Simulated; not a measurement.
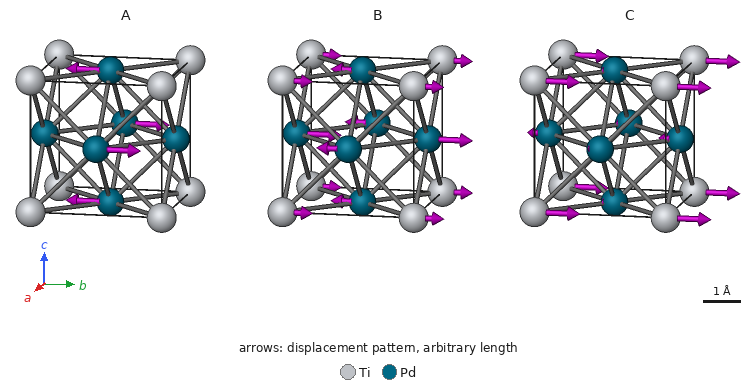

Three optical modes of a crystal of TiPd$_{3}$ relaxed at 25 GPa at the zone centre, in no order (one member of each degenerate set). The purple arrows are the displacements of the atoms (eigenvector over the root of the mass), of arbitrary overall length and sign. Style: ball-and-stick. Shown: the cell of the calculation, slightly off an axis.

All numbers below come from an electronic-structure code, DFT LDA, scalar-relativistic, plane waves, PAW. (plane-wave cutoff 420 eV; k-point mesh 12 × 12 × 12; occupations fermi dirac; smearing width 0.15 eV; target pressure 25 GPa; no spin polarisation)

The frequencies depend somewhat on the k-mesh and the smearing.

### Order them from the lowest to the highest frequency (imaginary ones first).

A (177 cm⁻¹), C (206 cm⁻¹), B (276 cm⁻¹). A, T₂u: The Ti atoms stay at rest; all motion is along b; atoms of one kind move against one another, with no net shift of their sublattice. C, T₁u: All motion is along b; the kinetic energy is shared as Ti 80 %, Pd 20 %. B, T₁u: All motion is along b; the kinetic energy is shared as Pd 93 %, Ti 7 %. The crystal is metallic in this run.

The LDA phonon run behind this took 5.9 min on one thread of Arm Neoverse V2, with a peak memory of 2.1 GiB. Command: `dft run input.yaml --threads 1 --pin off --max-ram 3072MiB --backend cpu --events-out ev --progress --plain --runs-dir out`. The host was shared, and the program was a development build.
